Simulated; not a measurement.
Single-point calculation, with input and output: Hf$_{8}$H$_{2}$O$_{17}$ (part 2 of 2)

Hf$_{8}$H$_{2}$O$_{17}$ (slab, 27 atoms in the cell); DFT PBE+D3(BJ), scalar-relativistic, plane waves, PAW, no spin polarisation; cutoff 420 eV, 2×3×1 k-mesh, Gaussian smearing of 0.05 eV. The structure derives from a Materials Project entry. It belongs to a series of runs on one base structure; here: the whole at its places in the relaxed adsorbed structure.

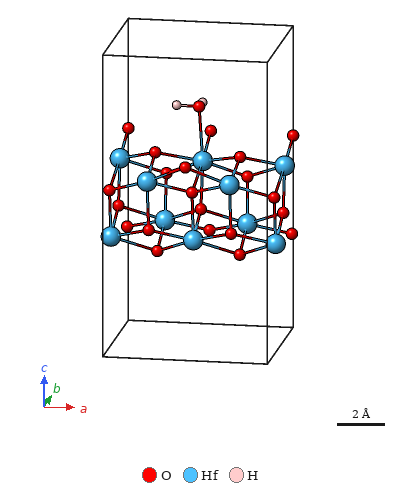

The structure as given in the input (ball-and-stick view of the cell of the calculation, with the vacuum cut short, seen slightly off an axis). An atom can appear more than once, as a periodic image.

### The program's output, continued
```
  k-point 0: bands = ["-61.8270", "-61.8021", "-61.7969", "-61.7891", "-61.7348", "-61.4419", "-61.2484", "-61.2337", "-30.7412", "-30.7070", "-30.6894", "-30.6439", "-30.5746", "-30.5617", "-30.5481", "-30.4719", "-30.4629", "-30.4377", "-30.4271", "-30.3911", "-30.3596", "-30.3356", "-30.3112", "-30.2772", "-30.1223", "-30.1022", "-30.0939", "-30.0856", "-30.0558", "-29.9243", "-29.9120", "-29.8372", "-20.5740", "-18.7543", "-18.0367", "-17.8743", "-17.8091", "-17.6042", "-17.5839", "-17.4678",
      "-17.1662", "-16.7862", "-16.7746", "-16.7626", "-16.7455", "-16.3831", "-16.2046", "-15.8710", "-15.7907", "-11.7528", "-11.7487", "-11.7387", "-11.7292", "-11.7260", "-11.7229", "-11.7219", "-11.7200", "-11.7136", "-11.7105", "-11.7087", "-11.7069", "-11.7014", "-11.6949", "-11.6870", "-11.6792", "-11.6777", "-11.6768", "-11.6683", "-11.6644", "-11.6545", "-11.6502", "-11.6468", "-11.6412", "-11.6395", "-11.6373", "-11.6328", "-11.6291", "-11.6212", "-11.6167", "-11.6155",
      "-11.6124", "-11.6092", "-11.5924", "-11.5455", "-11.3508", "-11.3501", "-11.3346", "-11.3215", "-11.3131", "-11.2933", "-11.2716", "-11.1586", "-11.1468", "-11.1396", "-11.1366", "-11.1318", "-11.1257", "-11.1234", "-11.1163", "-11.1040", "-11.1012", "-11.0828", "-11.0686", "-11.0653", "-11.0287", "-8.3507", "-5.9911", "-5.6293", "-5.5553", "-5.4762", "-5.4614", "-5.3554", "-5.2967", "-5.2467", "-4.8957", "-4.8173", "-4.7680", "-4.6540", "-4.5689", "-4.5241",
      "-4.4726", "-4.1637", "-4.0867", "-3.7481", "-3.6468", "-3.4998", "-3.4121", "-3.3230", "-3.0970", "-3.0718", "-2.9156", "-2.7352", "-2.6989", "-2.5628", "-2.4618", "-2.3373", "-2.2584", "-2.2151", "-2.1742", "-2.1276", "-2.1143", "-2.0424", "-1.9333", "-1.9127", "-1.8582", "-1.6900", "-1.6518", "-1.5565", "-1.5345", "-1.4891", "-1.1585", "-1.1122", "-1.0264", "-0.9693", "-0.9038", "-0.5617", "3.2552", "3.5309", "3.6776", "3.7588",
      "3.8324", "3.8638", "3.9233", "4.0335", "4.0560", "4.0948", "4.1597", "4.4325", "4.4698", "4.5923", "4.6288", "4.7195", "4.7666", "4.8018", "4.8601", "5.0260", "5.3620", "5.4283", "5.4888", "5.6084", "5.8029", "6.0599", "6.1352", "6.2918", "6.3282", "6.3483", "6.4005", "6.5880"]
  k-point 1: bands = ["-61.8270", "-61.8021", "-61.7969", "-61.7891", "-61.7348", "-61.4419", "-61.2484", "-61.2337", "-30.7366", "-30.7163", "-30.6999", "-30.6236", "-30.5928", "-30.5616", "-30.5364", "-30.4960", "-30.4495", "-30.4416", "-30.4078", "-30.3811", "-30.3583", "-30.3457", "-30.3105", "-30.2779", "-30.1190", "-30.1045", "-30.0869", "-30.0820", "-30.0591", "-29.9420", "-29.9082", "-29.8382", "-20.5732", "-18.5722", "-18.0731", "-17.9098", "-17.7785", "-17.6318", "-17.6065", "-17.3933",
      "-17.1959", "-16.9102", "-16.8465", "-16.7361", "-16.7163", "-16.3917", "-16.2254", "-15.8617", "-15.8425", "-11.7526", "-11.7488", "-11.7387", "-11.7295", "-11.7259", "-11.7228", "-11.7221", "-11.7200", "-11.7135", "-11.7101", "-11.7085", "-11.7072", "-11.7021", "-11.6950", "-11.6885", "-11.6801", "-11.6773", "-11.6762", "-11.6670", "-11.6637", "-11.6543", "-11.6511", "-11.6468", "-11.6426", "-11.6405", "-11.6374", "-11.6331", "-11.6280", "-11.6188", "-11.6166", "-11.6152",
      "-11.6127", "-11.6067", "-11.5924", "-11.5552", "-11.3516", "-11.3502", "-11.3358", "-11.3215", "-11.3143", "-11.2924", "-11.2756", "-11.1584", "-11.1471", "-11.1407", "-11.1371", "-11.1321", "-11.1265", "-11.1243", "-11.1168", "-11.1048", "-11.1026", "-11.0807", "-11.0688", "-11.0655", "-11.0367", "-8.3478", "-6.0528", "-6.0104", "-5.6853", "-5.4125", "-5.3822", "-5.0376", "-4.9414", "-4.8638", "-4.8167", "-4.7609", "-4.7019", "-4.6368", "-4.5102", "-4.4183",
      "-4.2429", "-4.2097", "-4.1565", "-3.8614", "-3.6921", "-3.5757", "-3.4547", "-3.4054", "-3.3056", "-3.0394", "-2.8924", "-2.7383", "-2.6458", "-2.6199", "-2.5411", "-2.5059", "-2.4065", "-2.3747", "-2.3197", "-2.2398", "-2.0607", "-2.0436", "-1.9898", "-1.8568", "-1.8259", "-1.7094", "-1.6626", "-1.6181", "-1.5273", "-1.4273", "-1.3127", "-1.0214", "-0.9686", "-0.9548", "-0.8665", "-0.5353", "3.4807", "3.6953", "3.7518", "3.7695",
      "3.8228", "3.9403", "3.9635", "4.0964", "4.1393", "4.1625", "4.2205", "4.3688", "4.4578", "4.6007", "4.6215", "4.6708", "4.8030", "4.8294", "4.8456", "4.9315", "5.1912", "5.3488", "5.6071", "5.6303", "6.0315", "6.0887", "6.1219", "6.2477", "6.3899", "6.4608", "6.5404", "6.6595"]
  k-point 2: bands = ["-61.8268", "-61.8017", "-61.7972", "-61.7894", "-61.7348", "-61.4419", "-61.2479", "-61.2341", "-30.7259", "-30.7138", "-30.6344", "-30.6237", "-30.5595", "-30.5393", "-30.5010", "-30.4867", "-30.4501", "-30.4355", "-30.4278", "-30.4135", "-30.4036", "-30.3887", "-30.3270", "-30.2719", "-30.1778", "-30.0941", "-30.0800", "-30.0648", "-29.9786", "-29.9698", "-29.9179", "-29.9078", "-20.5734", "-18.3586", "-18.3344", "-17.8245", "-17.7936", "-17.5870", "-17.5283", "-17.4090",
      "-17.2333", "-16.8566", "-16.8063", "-16.7850", "-16.7728", "-16.4093", "-16.2389", "-15.8474", "-15.8429", "-11.7523", "-11.7484", "-11.7371", "-11.7293", "-11.7257", "-11.7234", "-11.7207", "-11.7181", "-11.7151", "-11.7128", "-11.7070", "-11.7046", "-11.7004", "-11.6939", "-11.6878", "-11.6837", "-11.6776", "-11.6769", "-11.6729", "-11.6698", "-11.6543", "-11.6405", "-11.6400", "-11.6384", "-11.6349", "-11.6337", "-11.6295", "-11.6247", "-11.6224", "-11.6183", "-11.6158",
      "-11.6152", "-11.6058", "-11.6021", "-11.5708", "-11.3516", "-11.3507", "-11.3346", "-11.3227", "-11.3136", "-11.2935", "-11.2744", "-11.1530", "-11.1446", "-11.1417", "-11.1396", "-11.1298", "-11.1262", "-11.1213", "-11.1193", "-11.1018", "-11.0963", "-11.0832", "-11.0747", "-11.0562", "-11.0475", "-8.3496", "-5.7210", "-5.7009", "-5.4479", "-5.4152", "-5.2923", "-5.2787", "-5.2066", "-5.1950", "-4.9423", "-4.7631", "-4.7166", "-4.6154", "-4.5232", "-4.3829",
      "-4.3519", "-4.2141", "-4.1619", "-4.0155", "-3.9911", "-3.7988", "-3.6629", "-3.5012", "-3.4015", "-3.1676", "-2.9388", "-2.8867", "-2.5629", "-2.5312", "-2.3547", "-2.3305", "-2.2745", "-2.2322", "-2.1407", "-2.1144", "-2.0184", "-1.9145", "-1.8661", "-1.8086", "-1.7360", "-1.6834", "-1.6711", "-1.5835", "-1.5422", "-1.5039", "-1.3200", "-1.3060", "-1.0750", "-1.0085", "-0.7844", "-0.7285", "3.5627", "3.5782", "3.7365", "3.8354",
      "3.9702", "3.9874", "4.0479", "4.0668", "4.1069", "4.1480", "4.4366", "4.4833", "4.5037", "4.5721", "4.6469", "4.7483", "4.8146", "4.9136", "4.9865", "5.0594", "5.2863", "5.4291", "5.5790", "5.6383", "6.0490", "6.2643", "6.3160", "6.3582", "6.5456", "6.6591", "6.6923", "6.7342"]
  k-point 3: bands = ["-61.8267", "-61.8017", "-61.7972", "-61.7894", "-61.7348", "-61.4419", "-61.2479", "-61.2341", "-30.7250", "-30.7130", "-30.6374", "-30.6254", "-30.5519", "-30.5388", "-30.5042", "-30.4883", "-30.4500", "-30.4421", "-30.4299", "-30.4117", "-30.3983", "-30.3786", "-30.3372", "-30.2782", "-30.1609", "-30.1031", "-30.0796", "-30.0667", "-29.9743", "-29.9669", "-29.9209", "-29.9122", "-20.5728", "-18.2351", "-18.2184", "-17.8928", "-17.8607", "-17.5900", "-17.5468", "-17.3149",
      "-17.1329", "-16.9258", "-16.8843", "-16.8511", "-16.8165", "-16.4327", "-16.2600", "-15.8762", "-15.8713", "-11.7521", "-11.7486", "-11.7371", "-11.7296", "-11.7257", "-11.7238", "-11.7204", "-11.7182", "-11.7151", "-11.7125", "-11.7069", "-11.7050", "-11.7004", "-11.6940", "-11.6871", "-11.6845", "-11.6779", "-11.6771", "-11.6723", "-11.6695", "-11.6526", "-11.6461", "-11.6416", "-11.6362", "-11.6341", "-11.6326", "-11.6287", "-11.6229", "-11.6206", "-11.6196", "-11.6167",
      "-11.6143", "-11.6068", "-11.6001", "-11.5828", "-11.3522", "-11.3509", "-11.3358", "-11.3230", "-11.3148", "-11.2926", "-11.2769", "-11.1533", "-11.1446", "-11.1424", "-11.1409", "-11.1300", "-11.1269", "-11.1221", "-11.1201", "-11.1026", "-11.0973", "-11.0834", "-11.0758", "-11.0573", "-11.0498", "-8.3488", "-5.5818", "-5.5642", "-5.4125", "-5.3828", "-5.2972", "-5.2794", "-5.0946", "-5.0134", "-4.9489", "-4.8691", "-4.8480", "-4.7429", "-4.6189", "-4.3846",
      "-4.3400", "-4.1512", "-4.0590", "-3.8338", "-3.7913", "-3.6470", "-3.5913", "-3.4558", "-3.3826", "-3.1903", "-3.0682", "-3.0241", "-2.7478", "-2.7168", "-2.6456", "-2.4129", "-2.3394", "-2.2481", "-2.2285", "-2.1752", "-2.0262", "-1.9681", "-1.9532", "-1.9174", "-1.7736", "-1.7561", "-1.6929", "-1.6366", "-1.3958", "-1.3396", "-1.2100", "-1.1882", "-0.9766", "-0.9688", "-0.6466", "-0.6106", "3.5378", "3.5566", "3.7703", "3.9081",
      "4.0383", "4.0660", "4.1144", "4.1431", "4.1841", "4.2007", "4.3675", "4.4180", "4.4605", "4.5136", "4.5909", "4.6867", "4.8616", "4.9184", "4.9308", "5.0576", "5.1980", "5.5309", "5.6168", "5.6627", "6.1770", "6.2068", "6.4603", "6.5294", "6.5975", "6.6286", "6.8194", "6.8773"]
```

### Summary

```csv
quantity,value
outcome,converged
electrons treated,312
free energy,−135489.3182 eV
"vacuum level above the Fermi level, top face",4.08 eV
"vacuum level above the Fermi level, bottom face",4.42 eV
Fermi energy,1.360 eV
gap on the k-point mesh,3.79 eV
vacuum level above the Fermi level (upper face),4.08 eV
largest force (length of the vector),1.804 eV/Å
hardware,"4 threads of Arm Neoverse V2, 24 GiB of memory available, shared host"
wall time,35 s (CPU time 1.8 min)
peak memory,3 GiB
```

### Remarks

Spin–orbit coupling is left out, which matters for Hf.
